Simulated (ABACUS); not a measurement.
Geometry relaxation, with input and output: MgS (part 2 of 3)

MgS (Fm-3m, 2 atoms in the cell); Kohn-Sham DFT of a periodic cell, PBE, SG15 ONCV 1.2 PBE, no spin polarisation (ABACUS 3.10.1); cutoff 1360.57 eV, 8×8×8 k-mesh, fermi-dirac of 0.05 eV. The structure derives from an entry of the Crystallography Open Database.

Geometry of the input (Å; fractional positions):
```
0.0000  2.6016  2.6016
2.6016  0.0000  2.6016
2.6016  2.6016  0.0000
S  0.5000  0.5000  0.5000
Mg 0.0000  0.0000  0.0000
```

**Output, continued**
```
----------------------------------------------------------
 E_KohnSham     -129.2998965312      -1759.2153436343
 E_Harris       -129.2984532472      -1759.1957067485
 E_Fermi        0.5903018445         8.0314686245
----------------------------------------------------------

 LCAO ALGORITHM --------------- ION=   1  ELEC=   5--------------------------------

 Density error is 5.03757964013e-05
----------------------------------------------------------
     Energy           Rydberg                 eV
----------------------------------------------------------
 E_KohnSham     -129.2998967286      -1759.2153463206
 E_Harris       -129.3009020264      -1759.2290240992
 E_Fermi        0.5902080855         8.0301929681
----------------------------------------------------------

 LCAO ALGORITHM --------------- ION=   1  ELEC=   6--------------------------------

 Density error is 9.57350089711e-06
----------------------------------------------------------
     Energy           Rydberg                 eV
----------------------------------------------------------
 E_KohnSham     -129.2998967302      -1759.2153463416
 E_Harris       -129.2997988259      -1759.2140142862
 E_Fermi        0.5901800610         8.0298116754
----------------------------------------------------------

 LCAO ALGORITHM --------------- ION=   1  ELEC=   7--------------------------------

 Density error is 4.91721817996e-07
----------------------------------------------------------
     Energy           Rydberg                 eV
----------------------------------------------------------
 E_KohnSham     -129.2998967302      -1759.2153463421
 E_Harris       -129.2998952173      -1759.2153257583
 E_Fermi        0.5901798867         8.0298093036
----------------------------------------------------------

 LCAO ALGORITHM --------------- ION=   1  ELEC=   8--------------------------------

 Density error is 2.53301036318e-08
----------------------------------------------------------
     Energy           Rydberg                 eV
----------------------------------------------------------
 E_KohnSham     -129.2998967302      -1759.2153463422
 E_KS(sigma->0) -129.2998967302      -1759.2153463422
 E_Harris       -129.2998971106      -1759.2153515180
 E_band         -24.4796481122       -333.0626993611
 E_one_elec     -69.2864648014       -942.6907155758
 E_Hartree      34.4356783607        468.5214402002
 E_xc           -18.5134299405       -251.8881367151
 E_Ewald        -75.9356803489       -1033.1579342514
 E_entropy(-TS) -0.0000000000        -0.0000000000
 E_descf        0.0000000000         0.0000000000
 E_exx          0.0000000000         0.0000000000
 E_Fermi        0.5901797930         8.0298080295
----------------------------------------------------------

 charge density convergence is achieved
 final etot is -1759.2153463 eV
 EFERMI = 8.0298080295 eV

 STATE ENERGY(eV) AND OCCUPATIONS    NSPIN == 1
 1/29 kpoint (Cartesian) = 0.0000 0.0000 0.0000 (1028 pws)
       1       -68.6718     0.00390625
       2       -35.3597     0.00390625
       3       -35.3597     0.00390625
       4       -35.3597     0.00390625
       5       -6.07334     0.00390625
       6        6.47315     0.00390625
       7        6.47315     0.00390625
       8        6.47315     0.00390625
       9        9.95143    7.95650e-20
      10        15.8330    6.51275e-71
      11        15.8330    6.51275e-71
      12        15.8330    6.51275e-71

 2/29 kpoint (Cartesian) = 0.023780 0.023780 0.023780 (1036 pws)
       1       -68.6717      0.0312500
       2       -35.3605      0.0312500
       3       -35.3598      0.0312500
       4       -35.3598      0.0312500
       5       -5.92735      0.0312500
       6        5.42553      0.0312500
       7        6.37648      0.0312500
       8        6.37648      0.0312500
       9        10.7941    3.05287e-26
      10        15.3121    1.74444e-65
      11        15.6935    8.48463e-69
      12        15.6935    8.48463e-69

 3/29 kpoint (Cartesian) = 0.047559 0.047559 0.047559 (1045 pws)
       1       -68.6716      0.0312500
       2       -35.3625      0.0312500
       3       -35.3601      0.0312500
       4       -35.3601      0.0312500
       5       -5.53279      0.0312500
       6        3.70216      0.0312500
       7        6.16424      0.0312500
       8        6.16424      0.0312500
       9        11.5507    8.18537e-33
      10        14.4658    3.91474e-58
      11        14.4658    3.91474e-58
      12        15.2177    1.15229e-64

 4/29 kpoint (Cartesian) = 0.071339 0.071339 0.071339 (1055 pws)
       1       -68.6715      0.0312500
       2       -35.3645      0.0312500
       3       -35.3604      0.0312500
       4       -35.3604      0.0312500
       5       -5.05262      0.0312500
       6        2.29572      0.0312500
       7        5.97658      0.0312500
       8        5.97658      0.0312500
       9        11.3711    2.96728e-31
      10        13.6174    9.16074e-51
      11        13.6174    9.16074e-51
      12        15.9302    7.45972e-71

 5/29 kpoint (Cartesian) = 0.095119 0.095119 0.095119 (1054 pws)
       1       -68.6715      0.0156250
       2       -35.3653      0.0156250
       3       -35.3605      0.0156250
       4       -35.3605      0.0156250
       5       -4.81208      0.0156250
       6        1.72849      0.0156250
       7        5.90483      0.0156250
       8        5.90483      0.0156250
       9        11.2349    2.26127e-30
      10        13.3300    1.43535e-48
      11        13.3300    1.43535e-48
      12        16.1979    1.76533e-73

 6/29 kpoint (Cartesian) = 0.0000 0.0000 0.047559 (1034 pws)
       1       -68.6717      0.0234375
       2       -35.3605      0.0234375
       3       -35.3600      0.0234375
       4       -35.3600      0.0234375
       5       -5.87992      0.0234375
       6        5.45077      0.0234375
       7        6.16291      0.0234375
       8        6.16291      0.0234375
       9        11.1196    3.40674e-29
      10        14.9710    1.19964e-62
      11        15.3014    1.62145e-65
      12        16.0113    1.10441e-71

[... levels at 23 further k points ...]

 correction force for each atom along direction 1 is 2.32637e-14
 correction force for each atom along direction 2 is 5.01762e-14
 correction force for each atom along direction 3 is 7.55071e-15
------------------------------------------------------------------------------------------
 TOTAL-FORCE (eV/Angstrom)
------------------------------------------------------------------------------------------
                        S1         0.0000000000         0.0000000000         0.0000000000
                       Mg1         0.0000000000         0.0000000000         0.0000000000
------------------------------------------------------------------------------------------

----------------------------------------------------------------
 TOTAL-STRESS (KBAR)
----------------------------------------------------------------
        -0.9435718336        -0.0000000000         0.0000000000
         0.0000000000        -0.9435718336         0.0000000000
        -0.0000000000         0.0000000000        -0.9435718336
----------------------------------------------------------------
 TOTAL-PRESSURE: -0.943572 KBAR

 --------------------------------------------
 !FINAL_ETOT_IS -1759.2153463421568631 eV
 --------------------------------------------
```

**File opt.log**
```
      Step          Energy          fmax
FIRE:    0    -1759.208079        0.249507
FIRE:    1    -1759.209820        0.216747
FIRE:    2    -1759.212439        0.156370
FIRE:    3    -1759.214628        0.077135
FIRE:    4    -1759.215346        0.010693
```

**Standard output**
```
ABACUS v3.10.1

               Atomic-orbital Based Ab-initio Computation at UStc

%%%%%%%%%%%%%%%%%%%%%%%%%%%%%%%%%%%%%%%%%%%%%%%%%%%%%%%%%%%%%%%%%%%%%%%%%%%%%%%%%%%%%%%%%%%%%%%%%%%%%%%%%
 Warning: the number of valence electrons in pseudopotential > 2 for Mg: [Ne] 3s2
 Pseudopotentials with additional electrons can yield (more) accurate outcomes, but may be less efficient.
 If you're confident that your chosen pseudopotential is appropriate, you can safely ignore this warning.
%%%%%%%%%%%%%%%%%%%%%%%%%%%%%%%%%%%%%%%%%%%%%%%%%%%%%%%%%%%%%%%%%%%%%%%%%%%%%%%%%%%%%%%%%%%%%%%%%%%%%%%%%

 UNIFORM GRID DIM        : 45 * 45 * 45
 UNIFORM GRID DIM(BIG)   : 15 * 15 * 15
 ---------------------------------------------------------
 Self-consistent calculations for electrons
 ---------------------------------------------------------
 SPIN    KPOINTS         PROCESSORS  THREADS     NBASE
 1       29              4           4           27
 ---------------------------------------------------------
 Use Systematically Improvable Atomic bases
 ---------------------------------------------------------
 ELEMENT ORBITALS        NBASE       NATOM       XC
 S       2s2p1d-7au      13          1
 Mg      3s2p1d-8au      14          1
 ---------------------------------------------------------
 Initial plane wave basis and FFT box
 ---------------------------------------------------------
 -------------------------------------------
 SELF-CONSISTENT :
 -------------------------------------------
 START CHARGE      : atomic
 ITER       ETOT/eV          EDIFF/eV         DRHO
 GE1     -1.75887026e+03   0.00000000e+00   8.4979e-02
 GE2     -1.75921004e+03  -3.39775194e-01   2.5507e-02
 GE3     -1.75921503e+03  -4.99537394e-03   9.3241e-03
 GE4     -1.75921534e+03  -3.08901242e-04   6.2992e-04
 GE5     -1.75921535e+03  -2.68628178e-06   5.0376e-05
 GE6     -1.75921535e+03  -2.10088719e-08   9.5735e-06
 GE7     -1.75921535e+03  -5.14307270e-10   4.9172e-07
 GE8     -1.75921535e+03  -1.16009159e-11   2.5330e-08
----------------------------------------------------------------
 TOTAL-STRESS (KBAR)
----------------------------------------------------------------
        -0.9435718336        -0.0000000000         0.0000000000
         0.0000000000        -0.9435718336         0.0000000000
        -0.0000000000         0.0000000000        -0.9435718336
----------------------------------------------------------------
 TOTAL-PRESSURE: -0.943572 KBAR
```

**File mulliken.txt**
```
 0
CALCULATE THE MULLIkEN ANALYSIS FOR EACH ATOM
 Total charge:	16
Decomposed Mulliken populations
0                              Zeta of S              Spin 1
s                                      0              1.9062
s                                      1              0.0025
SUM OVER M+Zeta                                       1.9087

pz                                     0              1.6527
px                                     0              1.6549
py                                     0              1.6936
SUM OVER M                                            5.0012
pz                                     1             -0.0199
px                                     1             -0.0188
py                                     1             -0.0206
SUM OVER M                                           -0.0593
SUM OVER M+Zeta                                       4.9419

dz^2                                   0              0.0132
dxz                                    0              0.0107
dyz                                    0              0.0076
dx^2-y^2                               0              0.0042
dxy                                    0              0.0169
SUM OVER M                                            0.0526
SUM OVER M+Zeta                                       0.0526

SUM OVER M+Zeta+L                                     6.9032

Total Charge on atom:                  S              6.9032


1                             Zeta of Mg              Spin 1
s                                      0              2.0008
s                                      1              0.4325
s                                      2             -0.0337
SUM OVER M+Zeta                                       2.3997

pz                                     0              1.9983
px                                     0              1.9986
py                                     0              1.9985
SUM OVER M                                            5.9953
pz                                     1              0.2518
px                                     1              0.2219
py                                     1              0.1628
SUM OVER M                                            0.6365
SUM OVER M+Zeta                                       6.6318

dz^2                                   0              0.0279
dxz                                    0              0.0060
dyz                                    0              0.0061
dx^2-y^2                               0              0.0178
dxy                                    0              0.0075
SUM OVER M                                            0.0653
SUM OVER M+Zeta                                       0.0653

SUM OVER M+Zeta+L                                     9.0968

Total Charge on atom:                 Mg              9.0968
```

**Trajectory as extended XYZ (Å, eV, eV/Å), 5 frames, from step=0 to step=4**
```
2
Lattice="0.0000 2.6016 2.6016 2.6016 0.0000 2.6016 2.6016 2.6016 0.0000" Properties=species:S:1:pos:R:3:forces:R:3 step=0 energy=-1759.20808 pressure_GPa=2.27
S     2.6016    2.6016    2.6016    0.0000   0.0000   0.0000
Mg    0.0000    0.0000    0.0000    0.0000   0.0000   0.0000
2
Lattice="0.0000 2.6049 2.6049 2.6049 0.0000 2.6049 2.6049 2.6049 0.0000" Properties=species:S:1:pos:R:3:forces:R:3 step=1 energy=-1759.20982 pressure_GPa=1.96
S     2.6049    2.6049    2.6049    0.0000   0.0000   0.0000
Mg    0.0000    0.0000    0.0000    0.0000   0.0000   0.0000
2
Lattice="-0.0000 2.6110 2.6110 2.6110 -0.0000 2.6110 2.6110 2.6110 0.0000" Properties=species:S:1:pos:R:3:forces:R:3 step=2 energy=-1759.21244 pressure_GPa=1.41
S     2.6110    2.6110    2.6110    0.0000   0.0000   0.0000
Mg    0.0000    0.0000    0.0000    0.0000   0.0000   0.0000
2
Lattice="0.0000 2.6191 2.6191 2.6191 -0.0000 2.6191 2.6191 2.6191 0.0000" Properties=species:S:1:pos:R:3:forces:R:3 step=3 energy=-1759.21463 pressure_GPa=0.69
S     2.6191    2.6191    2.6191    0.0000   0.0000   0.0000
Mg    0.0000    0.0000    0.0000    0.0000   0.0000   0.0000
2
Lattice="-0.0000 2.6283 2.6283 2.6283 -0.0000 2.6283 2.6283 2.6283 0.0000" Properties=species:S:1:pos:R:3:forces:R:3 step=4 energy=-1759.21535 pressure_GPa=-0.09
S     2.6283    2.6283    2.6283    0.0000   0.0000   0.0000
Mg    0.0000    0.0000    0.0000    0.0000   0.0000   0.0000
```

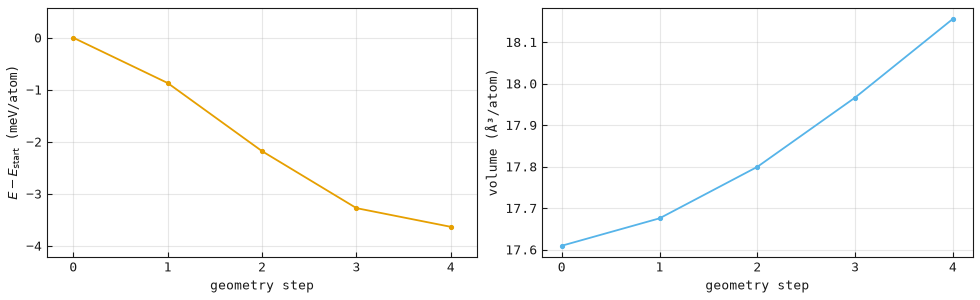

Figure 1. Progress of the relaxation, step by step (steps are counted from 0).
